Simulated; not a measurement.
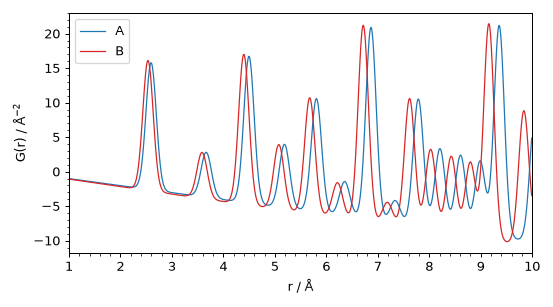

Computed X-ray G(r), with each pair weighted by the product of the atomic numbers (X-ray weights at Q = 0) and a uniform peak width σ = 0.10 Å. There is no Q-range truncation. Both curves are of Cu in space group Fm-3m, for two cells of different size. A: the input geometry of an electronic-structure calculation (not necessarily at equilibrium); B: the input geometry of an electronic-structure calculation (not necessarily at equilibrium).

> How does the volume of B compare with that of A?

Cell A is larger: the volume of B is 6.3 % below that of A (12.38 and 11.60 Å³ per atom), a mean linear change of -2.1 %. The shortest distance is 2.596 Å in A and 2.541 Å in B.

> Give both cells.

Cell A: a = 3.672 Å, b = 3.672 Å, c = 3.672 Å, α = 90.00°, β = 90.00°, γ = 90.00°
Cell B: a = 3.593 Å, b = 3.593 Å, c = 3.593 Å, α = 90.00°, β = 90.00°, γ = 90.00°

Time and hardware: of two timed runs behind this, the shorter took 0.65 s of wall time and the longer 0.73 s, on 2 threads of Arm Neoverse V1 or Arm Neoverse V2. The hosts were shared with other jobs. The program was a development build.
